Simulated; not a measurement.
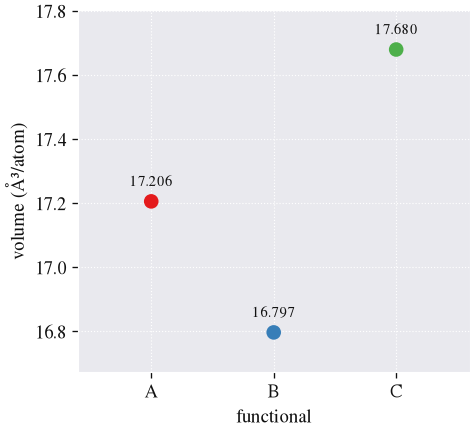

Plotted: volume by functional for ZrOs, space group Pm-3m (No. 221). The labels are replaced by letters. In alphabetical order the cases are: LDA; PBE; PBE+D3(BJ).

Cell as given: a = 3.263 Å, b = 3.263 Å, c = 3.263 Å, α = 90.00°, β = 90.00°, γ = 90.00°; 2 atoms.

How it was computed, with an electronic-structure code: volume and cell lengths of one structure relaxed by several density functionals; plane waves with PAW datasets, Γ-centred k mesh. All runs: no spin polarisation.

```tsv
setting	value
occupations	Gaussian
smearing width	0.1 eV
```

The space group named is that of the starting cell.

Which letter stands for which functional?

Answer. A: PBE+D3(BJ) (17.2 Å³/atom); B: LDA (16.8 Å³/atom); C: PBE (17.7 Å³/atom).

Cost: 3 of the runs behind this (inputs of 2 atoms) needed 21 to 26 s of wall time each, on one thread of Arm Neoverse V1. The hosts were shared, and the program was a development build.
